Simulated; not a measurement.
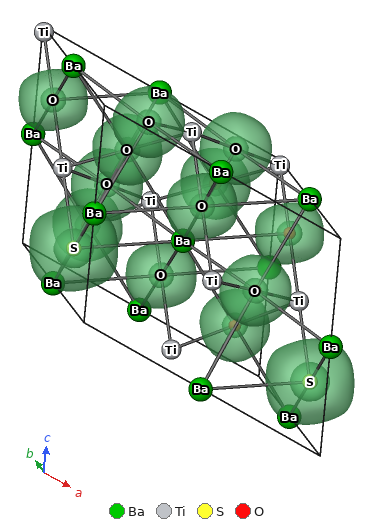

*Ba₄Ti₄SO₁₁ (cell with a defect). Isosurface of the ELF at 0.65 (green), seen slightly off an axis. Core shells and regions of very low density are left out. Sticks mark near contacts.*

Computed pressure about 12 GPa in this cell; computed without spin polarisation.

The calculation used DFT, PBE, plane-wave PAW, default files, scalar-relativistic.

Core electrons are frozen (PAW), and the valence fields are smoothed inside the atomic spheres.

> What do the ELF domains correspond to?

The ELF exceeds this value in eleven regions wrapped around O (the valence shell of each) and one region wrapped around S (its valence shell), counted in one cell of 20 atoms. Any copies at cell faces, edges or corners count once. Along the contacts the grid gives the following. Ti–O (1.83 Å): the ELF peaks at about 0.80 in the valence shell of O, 0.5 Å from its nucleus, and drops to about 0.20 between the two atoms (no shared electron pair shows on this line). Ti–S (2.17 Å): the ELF peaks at about 0.85 in the valence shell of S, 0.8 Å from its nucleus, and is about 0.45 at the midpoint.

> Does the calculation make it a metal, or give it a gap?

It is gapped, with a Kohn–Sham gap of 1.2 eV on the k-point mesh, an upper bound to the gap of this method.

Timing: the run behind this (20 atoms in its input) needed 74 s of wall time on one thread of Intel Xeon Platinum 8488C (Sapphire Rapids), with a peak memory of 0.77 GiB. The command was `dft run input.yaml --threads 1 --pin off --max-ram 3072MiB --backend cpu --events-out ev --progress --plain --runs-dir out`. The host was shared, and the program was a development build.
